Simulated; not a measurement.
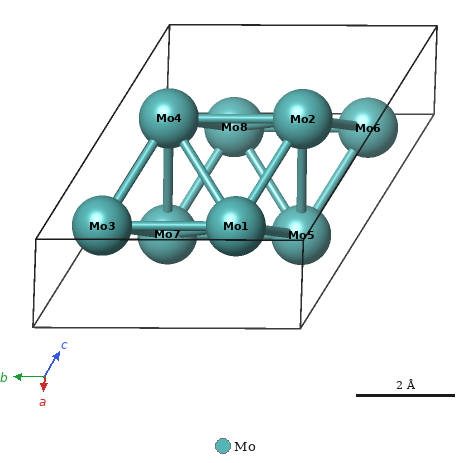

*The structure as given in the input (ball-and-stick view of the cell of the calculation, seen at an oblique angle; atoms are numbered from 1 in the order of the input).*

Near neighbours in the crystal (not all of them lie inside the picture): Mo has 12 Mo at 2.76 to 2.92 Å.

# Single-point calculation of Mo

Mo (P6₃/mmc, 8 atoms in the cell), computed with DFT, PBE, plane waves, PAW, no spin polarisation.

The structure derives from a Materials Project entry. Figures and captions count atoms from 1; the log counts them from 0 in places.

## Output
```
Engine: dft, x86_64-unknown-linux-gnu
Pseudopotentials: kind: paw
Pseudopotential: Mo, paw, valence charge 14, recommended cutoff 420 eV (normal), Mo.paw
Functional definition: PBE
  parameter kappa = 0.804
  parameter beta = 0.06672455060314922
  exchange = pbe_x(kappa = kappa, mu = beta*pi^2/3)
  correlation = pbe_c(beta = beta)
Crystal: 8 atoms, lattice volume = 128.980 Å³
Basis set: ecut = 420 eV, 2495 PW (Γ), exchange–correlation on 72×80×80 points (8 copies of the dense FFT grid, shifted against one another)
Bands: 68, of which v1, the nominal top of the filled ones, is band 56 counted from 1 (55 counted from 0)
Symmetry: 96 space group operations
Space group: P63/mmc (ITA 194), of the structure as read, at distance tolerance 5.1e-5 Å
k-points: 32 of 294
Non-local potential: Mo, projectors of the file, l = 0: 3, l = 1: 2, l = 2: 2, l = 3: 1
PAW form: soft (Blöchl's): semilocal exchange-correlation on the pseudo side does not see the compensation charge
PAW one-centre angular grid: Mo, 590 points (default); XC on 64 Gauss nodes
Initial density: superposition of atomic densities (neutral atoms: chi_scale 0, normalization atom), corrected by the library's trained network
Initial wavefunctions: pseudopotential atomic-orbital guess
Functional: x = pbe(κ = 0.804, μ = 0.2195149727645171), c = pbe(β = 0.06672455060314922)
SCF iter   1: F=—  HF=-39644.713212 eV  |F-HF|=—  |Δ(HF+E_count)|=         —  Δρ=5.33e-3  dr2=3.36e-2  ethr=1.77e-3  ⟨swp⟩=4.5  Hψ=6993  notcnv=0
preconditioner: auto → Kerker (q_TF=auto, 2.665 Å⁻¹)  [metal: Δε(μ)=0.019 eV  Ē_g=3.820 eV  σ=0.100 eV  W_gap=0.11  n_scr=46 (ndim 8)  ℏωp=22.7 eV  f_vac=0.000  D(μ)=9.80/eV (n_scr^D=106)]
SCF iter   2: F=—  HF=-39644.711308 eV  |F-HF|=—  |Δ(HF+E_count)|=   1.90e-3  Δρ=3.19e-3  dr2=1.20e-2  ethr=3.00e-5  ⟨swp⟩=1.8  Hψ=2734  notcnv=0
SCF iter   3: F=—  HF=-39644.709327 eV  |F-HF|=—  |Δ(HF+E_count)|=   1.98e-3  Δρ=5.07e-4  dr2=2.61e-4  ethr=1.07e-5  ⟨swp⟩=2.0  Hψ=2806  notcnv=0
SCF iter   4: F=—  HF=-39644.709285 eV  |F-HF|=—  |Δ(HF+E_count)|=   4.14e-5  Δρ=8.62e-5  dr2=4.03e-6  ethr=2.33e-7  ⟨swp⟩=2.3  Hψ=3576  notcnv=0
SCF iter   5: F=—  HF=-39644.709261 eV  |F-HF|=—  |Δ(HF+E_count)|=   2.48e-5  Δρ=1.77e-5  dr2=2.94e-7  ethr=3.60e-9  ⟨swp⟩=2.8  Hψ=3628  notcnv=0
SCF iter   6: F=-39644.709261 eV  HF=-39644.709261 eV  |F-HF|=6.62e-10  |Δ(HF+E_count)|=   1.11e-8  Δρ=2.20e-6  dr2=2.95e-9  ethr=8.93e-11  ⟨swp⟩=7.8  Hψ=7697  notcnv=0
SCF 1 converged in 6 iterations: F = -39644.709261 eV  dr2 = 2.95e-9
  greatest PAW one-centre occupation: 0.998 electrons in one spin orbital (limit 2), on the Mo atom at site 7 (counted from 0), in its partial waves of l = 0
```

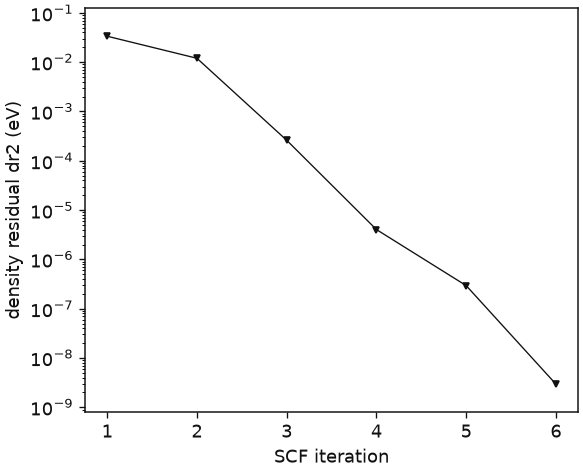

*Convergence of the self-consistent field: density residual dr2 against the SCF iteration.*

The residual falls at every step.

```
SCF converged after 6 iterations
Free energy (F): -39644.709261 eV
Harris-Foulkes:  -39644.709261 eV  (|F-HF|=6.62e-10)
Internal energy: -39644.660278 eV  (E = F + TS)
E sigma→0 (E₀):  -39644.684769 eV
Entropy (-TS):   -0.048983 eV (-6.123 meV/atom)
Fermi energy:    20.047031 eV
--- Per-component energies (eV) ---
  E_band       = -506.932528
  E_kinetic    = 3525.799930
  E_local      = -6497.442619  (includes V_loc(G=0)·N_el)
  E_nonlocal   = 1145.315899
  E_hartree    = 2150.604140
  E_xc         = -1465.803432
  E_vxc        = -1829.265049  (∫ρ·V_xc dr)
  E_paw        = -25610.757161  (= ΣΔE_a)
  E_vpaw       = -1152.549182  (= ΣTr[D̂ρ^β])
  E_aug_tail   = 0.000339  (compensation charges beyond the density's cutoff)
  E_ewald      = -12892.377375
  E_smearing   = -0.048983  (= −TS)
  E_closure    = -0.000000  (closes the sum)
  Σ components = -39644.709261   (vs F -39644.709261, Δ=0.00e0)
--- Forces (eV/Å), atoms counted from 1 ---
  atom   1  Mo    -0.00000000     0.00000000     0.00000000
  atom   2  Mo    -0.00000000     0.00000000     0.00000000
  atom   3  Mo    -0.00000000     0.00000000     0.00000000
  atom   4  Mo    -0.00000000     0.00000000     0.00000000
  atom   5  Mo     0.00000000    -0.00000000    -0.00000000
  atom   6  Mo     0.00000000    -0.00000000    -0.00000000
  atom   7  Mo     0.00000000    -0.00000000    -0.00000000
  atom   8  Mo     0.00000000    -0.00000000    -0.00000000
  max |Σ_I F_I| component: 5.49e-18 eV/Å
--- Stress (GPa, compression-positive) ---
        0.238065      -0.000000       0.000000
       -0.000000       0.238065      -0.000000
        0.000000      -0.000000      -0.785507
  P = ⅓ Tr σ = -0.1031 GPa (-1.031 kbar)
--- Band table (eV; the first three rows and the last of 32) ---
  k-point 0: bands = ["-40.7977", "-40.6445", "-40.5440", "-40.5440", "-40.5440", "-40.4944", "-40.4944", "-40.4944", "-15.4087", "-15.4087", "-15.4087", "-15.3466", "-15.2633", "-15.2633", "-15.2633", "-14.8051", "-14.8051", "-14.8051", "-14.4773", "-14.4773", "-14.4773", "-14.4718", "-14.4718", "-14.4718", "-14.3122", "-14.2845", "-14.2845", "-14.2845", "-14.1384", "-14.1384", "-14.0360", "-14.0360", "13.2523", "15.3634", "15.4749", "15.4749", "15.4749", "15.9170", "15.9170", "15.9170", "15.9873", "15.9873", "15.9873", "18.3389", "18.8817", "18.8817", "18.8817", "19.4218", "19.4218", "19.6829", "19.6829", "19.6829", "19.7356", "19.7356", "19.7356", "19.8513", "19.8513", "19.8513", "19.9110", "19.9110", "20.6362", "21.5181", "21.5181", "23.4103", "23.4103", "23.6927", "23.6927", "23.6927"]
  k-point 1: bands = ["-40.7862", "-40.6363", "-40.5591", "-40.5441", "-40.5441", "-40.4997", "-40.4943", "-40.4943", "-15.3748", "-15.3748", "-15.3484", "-15.3260", "-15.2315", "-15.2315", "-15.2067", "-14.8481", "-14.8064", "-14.8064", "-14.5072", "-14.5072", "-14.4760", "-14.4760", "-14.4562", "-14.4532", "-14.3235", "-14.3235", "-14.3145", "-14.2720", "-14.2037", "-14.1562", "-14.1021", "-14.0478", "13.4469", "15.5515", "15.5638", "15.6727", "15.6727", "15.9910", "15.9910", "16.0135", "16.0585", "16.1614", "16.1614", "18.3774", "18.8948", "18.8948", "18.9769", "19.2645", "19.3188", "19.5150", "19.5150", "19.5683", "19.5683", "19.6011", "19.7501", "19.7661", "19.8645", "19.8645", "19.9518", "20.0838", "20.0875", "21.2901", "21.3796", "23.4681", "23.5265", "23.5265", "23.6985", "23.9632"]
  k-point 2: bands = ["-40.7537", "-40.6136", "-40.5982", "-40.5445", "-40.5445", "-40.5174", "-40.4940", "-40.4940", "-15.2833", "-15.2833", "-15.2666", "-15.1779", "-15.1524", "-15.1524", "-15.0462", "-14.9470", "-14.8092", "-14.8092", "-14.5953", "-14.5953", "-14.4732", "-14.4732", "-14.4259", "-14.4259", "-14.4121", "-14.4073", "-14.3853", "-14.3224", "-14.2835", "-14.2370", "-14.2051", "-14.0813", "13.9899", "15.7332", "16.0336", "16.0680", "16.1809", "16.1809", "16.2344", "16.2344", "16.4751", "16.6182", "16.6182", "18.3149", "18.6931", "18.8096", "18.8096", "18.9716", "18.9716", "19.0516", "19.1532", "19.2553", "19.4212", "19.4212", "19.5849", "19.6050", "19.7845", "19.7845", "19.9461", "20.1268", "20.5887", "20.8149", "21.0429", "22.6053", "22.6053", "22.7300", "23.1624", "23.1624"]
  k-point 31: bands = ["-40.6227", "-40.6227", "-40.5819", "-40.5819", "-40.5819", "-40.5819", "-40.4951", "-40.4951", "-15.1499", "-15.1499", "-15.0318", "-15.0318", "-15.0318", "-15.0318", "-14.9132", "-14.9132", "-14.8994", "-14.8994", "-14.5842", "-14.5842", "-14.5842", "-14.5842", "-14.5344", "-14.5344", "-14.4690", "-14.4690", "-14.3503", "-14.3503", "-14.3503", "-14.3503", "-14.2656", "-14.2656", "16.2658", "16.2658", "16.2658", "16.2658", "16.2757", "16.2757", "16.8453", "16.8453", "17.6528", "17.6528", "17.7671", "17.7671", "17.7671", "17.7671", "17.7714", "17.7714", "18.4855", "18.4855", "18.7466", "18.7466", "18.7466", "18.7466", "18.8911", "18.8911", "20.5524", "20.5524", "20.9417", "20.9417", "20.9417", "20.9417", "20.9751", "20.9751", "22.7037", "22.7037", "23.1963", "23.1963"]
```

This output came from the following input.

## The input
```yaml
crystal:
  lattice:
    - [0.0, 0.0, 4.9035753677]
    - [-5.5111088935, 0.0, 0.0]
    - [2.7555544467, -4.7727603048, 0.0]
  atoms:
    - { symbol: Mo, position: [0.25, 0.3333333333, 0.1666666667] }
    - { symbol: Mo, position: [0.25, 0.3333333333, 0.6666666667] }
    - { symbol: Mo, position: [0.25, 0.8333333333, 0.1666666667] }
    - { symbol: Mo, position: [0.25, 0.8333333333, 0.6666666667] }
    - { symbol: Mo, position: [0.75, 0.1666666667, 0.3333333333] }
    - { symbol: Mo, position: [0.75, 0.1666666667, 0.8333333333] }
    - { symbol: Mo, position: [0.75, 0.6666666667, 0.3333333333] }
    - { symbol: Mo, position: [0.75, 0.6666666667, 0.8333333333] }
basis:
  ecutwfc: 420
kpoints:
  mp_grid: { grid: [6, 7, 7] }
hamiltonian:
  xc: pbe
scf:
  occupations: { method: gaussian, width: 0.1 }
output:
  forces: true
  eigenvalues: true
  stress: true
```

Run as:
```bash
dft run input.yaml --threads 1 --pin off --max-ram 2560MiB --backend cpu --events-out ev --progress --plain --runs-dir out
```

## Results in brief

- outcome: converged
- space group (tolerance 0.01 Å): P6₃/mmc (194)
- electrons treated: 112
- free energy: −39644.7093 eV
- Fermi energy: 20.047 eV
- gap on the k-point mesh: none (metallic)
- pressure: −0.10 GPa
- largest force (length of the vector): under 0.001 eV/Å
- hardware: 1 thread of Intel Xeon (Granite Rapids), 64 GiB of memory available, shared host
- wall time: 5.8 s
- peak memory: 0.55 GiB

Settings noted for this run: kpoints.mp_grid.grid set to [6, 7, 7] (from [8, 9, 9]). These settings are looser than, or depart from, a standard set-up, so the numbers are not reference values for this system.
